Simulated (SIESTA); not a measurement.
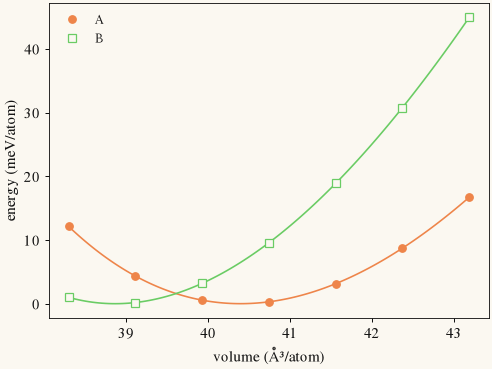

The figure compares two calculations of the energy against volume, each curve from its own zero. The first is for HgI₂, space group Cmc2_1 (No. 36).

The cell holds 6 atoms.

Method: DFT in numerical atomic orbitals with pseudopotentials, no spin polarisation; energies at scaled volumes of the given cell, shape and fractions fixed, counted from the fit's minimum, third-order Birch-Murnaghan fit (SIESTA 5.4.2). Level: LDA.

- k mesh: 5×5×2
- occupations: Fermi–Dirac
- smearing width: 0.05 eV
- potentials: PseudoDojo 0.4 standard, converted to PSML, two zetas on semicore shells
- program settings: basis DZP, mesh cutoff 800 Ry

In the second, the level changes from LDA to PBEsol. The second calculation uses k mesh 7×7×2.

**Which of A and B is the second calculation, and what did the change do?**

A. The equilibrium volume rises from 38.87 to 40.40 Å³/atom (+3.9 %) and the bulk modulus falls from 37.3 to 31.9 GPa (−14 %).

For both, limits of the calculation: mulliken charges of long orbitals; short basis over semicore shells; spin-orbit coupling left out, heavy elements; valence orbitals made in semicore potential; the atomic fractions, and in a volume scan the shape, are frozen while scaling, which makes layered, chain and framework solids too stiff.

V0 and the bulk modulus come from third-order Birch–Murnaghan fits.

Wall times with 6 atoms in the input: PBEsol single point (7 runs), 56 to 64 s each; LDA single point (7 runs), 95 s to 1.8 min each; PBEsol equation of state, 6.8 min; LDA equation of state, 12 min. They ran on one thread of AMD EPYC 7R43 (Zen 3) or Intel Xeon at 2.5 GHz (Skylake/Cascade Lake). Each time covers all that its run computed. The hosts were shared, so the times are rough.
